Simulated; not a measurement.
# HfGa15O24 (cell with a defect): what the fields show

Input

```
crystal:
  lattice:
    - [4.7582719443, -1.5236598588, 5.647788817]
    - [6.1387134722, 4.5709795765, 0.0036360899]
    - [-1.3804415279, 6.0946394354, 5.6441527271]
  atoms:
    - { symbol: Hf, position: [0.8486630703, 0.8338731935, 0.8367608725], spin: 0.143 }
    - { symbol: Ga, position: [0.0986630703, 0.5838731935, 0.5867608725] }
    - { symbol: Ga, position: [0.5986630703, 0.0838731935, 0.0867608725] }
    - { symbol: Ga, position: [0.3486630703, 0.3338731935, 0.3367608725] }
    - { symbol: Ga, position: [0.9013369297, 0.4161268065, 0.4132391275] }
    - { symbol: Ga, position: [0.1513369297, 0.1661268065, 0.1632391275] }
    - { symbol: Ga, position: [0.6513369297, 0.6661268065, 0.6632391275] }
    - { symbol: Ga, position: [0.4013369297, 0.9161268065, 0.9132391275] }
    - { symbol: Ga, position: [0.0344139709, 0.7845495746, 0.1701913118] }
    - { symbol: Ga, position: [0.2844139709, 0.5345495746, 0.9201913118] }
    - { symbol: Ga, position: [0.7844139709, 0.0345495746, 0.4201913118] }
    - { symbol: Ga, position: [0.5344139709, 0.2845495746, 0.6701913118] }
    - { symbol: Ga, position: [0.7155860291, 0.4654504254, 0.0798086882] }
    - { symbol: Ga, position: [0.9655860291, 0.2154504254, 0.8298086882] }
    - { symbol: Ga, position: [0.4655860291, 0.7154504254, 0.3298086882] }
    - { symbol: Ga, position: [0.2155860291, 0.9654504254, 0.5798086882] }
    - { symbol: O, position: [0.9998582828, 0.0076739678, 0.7442090948], spin: 0.143 }
    - { symbol: O, position: [0.2498582828, 0.7576739678, 0.4942090948] }
    - { symbol: O, position: [0.7498582828, 0.2576739678, 0.9942090948] }
    - { symbol: O, position: [0.4998582828, 0.5076739678, 0.2442090948] }
    - { symbol: O, position: [0.7501417172, 0.2423260322, 0.5057909052] }
    - { symbol: O, position: [0.0001417172, 0.9923260322, 0.2557909052] }
    - { symbol: O, position: [0.5001417172, 0.4923260322, 0.7557909052] }
    - { symbol: O, position: [0.2501417172, 0.7423260322, 0.0057909052] }
    - { symbol: O, position: [0.0886993336, 0.56485855, 0.3485309209] }
    - { symbol: O, position: [0.3386993336, 0.31485855, 0.0985309209] }
    - { symbol: O, position: [0.8386993336, 0.81485855, 0.5985309209], spin: 0.143 }
    - { symbol: O, position: [0.5886993336, 0.06485855, 0.8485309209], spin: 0.143 }
    - { symbol: O, position: [0.6613006664, 0.68514145, 0.9014690791], spin: 0.143 }
    - { symbol: O, position: [0.9113006664, 0.43514145, 0.6514690791] }
    - { symbol: O, position: [0.4113006664, 0.93514145, 0.1514690791] }
    - { symbol: O, position: [0.1613006664, 0.18514145, 0.4014690791] }
    - { symbol: O, position: [0.4287499233, 0.9017975922, 0.6808392867] }
    - { symbol: O, position: [0.6787499233, 0.6517975922, 0.4308392867] }
    - { symbol: O, position: [0.1787499233, 0.1517975922, 0.9308392867] }
    - { symbol: O, position: [0.9287499233, 0.4017975922, 0.1808392867] }
    - { symbol: O, position: [0.3212500767, 0.3482024078, 0.5691607133] }
    - { symbol: O, position: [0.5712500767, 0.0982024078, 0.3191607133] }
    - { symbol: O, position: [0.0712500767, 0.5982024078, 0.8191607133], spin: 0.143 }
    - { symbol: O, position: [0.8212500767, 0.8482024078, 0.0691607133], spin: 0.143 }
  host:
    lattice:
      - [6.1387134722, -1.5236598588, 0.0036360899]
      - [6.1387134722, 1.5236598588, 0.0036360899]
      - [-1.3804415279, 0.0, 5.6441527271]
    atoms:
      - { symbol: Ga, position: [0.3412681319, 0.3412681319, 0.6854239428] }
      - { symbol: Ga, position: [0.6587318681, 0.6587318681, 0.3145760572] }
      - { symbol: Ga, position: [0.9094817728, 0.9094817728, 0.2046052827] }
      - { symbol: Ga, position: [0.0905182272, 0.0905182272, 0.7953947173] }
      - { symbol: O, position: [0.5037661253, 0.5037661253, 0.7440673777] }
      - { symbol: O, position: [0.4962338747, 0.4962338747, 0.2559326223] }
      - { symbol: O, position: [0.8267789418, 0.8267789418, 0.4372302546] }
      - { symbol: O, position: [0.1732210582, 0.1732210582, 0.5627697454] }
      - { symbol: O, position: [0.1652737577, 0.1652737577, 0.10958921] }
      - { symbol: O, position: [0.8347262423, 0.8347262423, 0.89041079] }
basis:
  ecutwfc: 420
  xc_grid: 2
kpoints:
  mp_grid: { grid: [2, 2, 2], shift: [0.5, 0.5, 0.5] }
hamiltonian:
  xc: pbesol
scf:
  occupations: { method: gaussian, width: 0.02 }
  lower_state_search: "off"
output:
  forces: true
  stress: false
  eigenvalues: true
  populations: true
  charged_corrections:
    defect_position: [0.84866307, 0.83387319, 0.83676087]
    epsilon:
      - [11.0639, 0.0, -0.7599]
      - [0.0, 10.9229, 0.0]
      - [-0.7599, 0.0, 13.5993]
  write_density: true
  write_potential: true
  elf: true
  volumetric_format: npy
magnetization:
  spin_polarized: true
relax:
  adjacent_minimum: "off"
  f_tol: 0.03
  max_steps: 40
```

Command:

```sh
dft run input.yaml --threads 8 --pin off --max-ram 16384MiB --backend cpu --events-out ev --progress --plain --runs-dir out
```

The fields are those of the run's last geometry, not of the input's.

The program warned that a starting moment wasn't kept; spin-polarised, but the moments vanished.

Method: DFT PBEsol, scalar-relativistic, plane waves, PAW.

The density is the valence pseudo-density of a PAW calculation; it isn't the true density close to the nuclei.

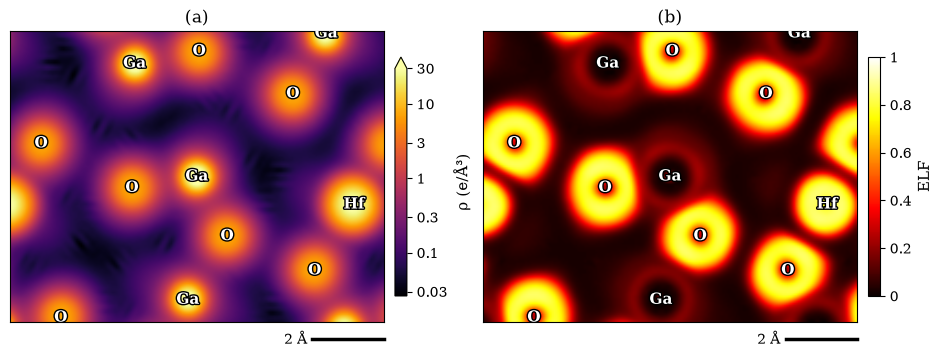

Figure 1. (a) valence charge density (pseudo); (b) ELF on the (111) plane of the calculation cell.

Question: What do the fields say about this system?

Answer:
- The section cuts through Hf, Ga and O sites.
- Ga–O (1.84 Å): the density is about 0.84 e/Å³ at the midpoint; the ELF peaks at about 0.80 in the valence shell of O, 0.6 Å from its nucleus, and is about 0.40 at the midpoint.
- Ga–O (1.85 Å): ρ at the midpoint is about 0.82 e/Å³; the ELF peaks at about 0.80 in the valence shell of O, 0.6 Å from its nucleus, and is about 0.40 at the midpoint.
- Ga–O (1.95 Å): ρ at the midpoint is about 0.66 e/Å³; the ELF peaks at about 0.85 in the valence shell of O, 0.6 Å from its nucleus, and is about 0.35 at the midpoint.
- Between the atoms the lowest density in this plane is 0.03 e/Å³.
- The ELF also peaks beside O, away from the bonds: lone-pair regions.
- The features right at Hf lie inside the PAW spheres, where the map follows smoothed inner orbitals and isn't to be read closely.

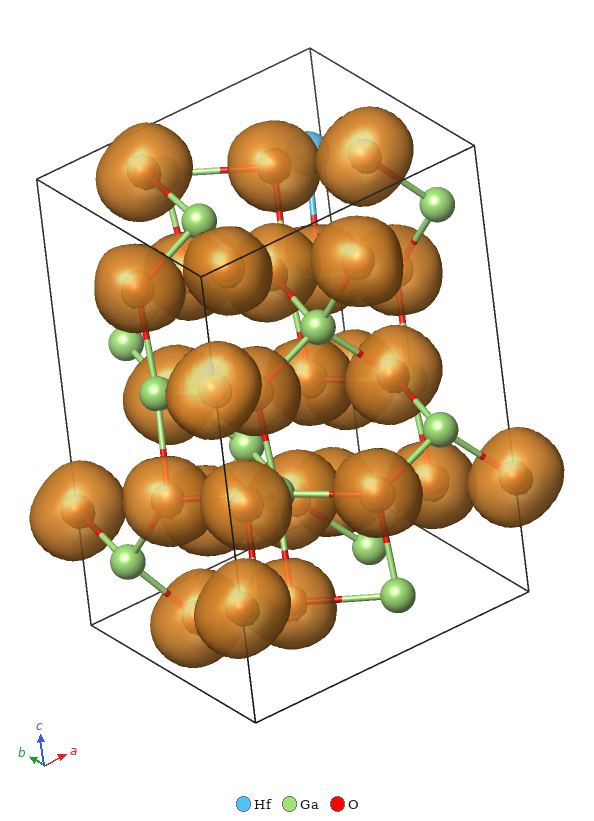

Figure 2. Isosurface of the ELF at 0.65 (orange), seen slightly off an axis. Core shells and regions of very low density are left out. Sticks mark near contacts.

Question: Identify the bonds, lone pairs and shells in this picture.

Answer: The ELF exceeds this value in 24 regions wrapped around O (the valence shell of each), counted in one cell of 40 atoms. Any copies at cell faces, edges or corners count once.


Ga–O (1.83 Å): the ELF peaks at about 0.80 in the valence shell of O, 0.6 Å from its nucleus, and is about 0.40 at the midpoint. Hf–O (2.01 Å): the ELF peaks at about 0.85 in the valence shell of O, 0.6 Å from its nucleus, and drops to about 0.20 between the two atoms: no localised pair shows between them.

Question: Does the calculation give a band gap?

Answer: It has no gap at the Fermi level in this calculation.

Timing: the PBEsol relaxation behind this (40 atoms in its input) took 2 min of wall time on 8 threads of Arm Neoverse V2, with a peak memory of 3.6 GiB. The machine was shared, and the program was a development build.
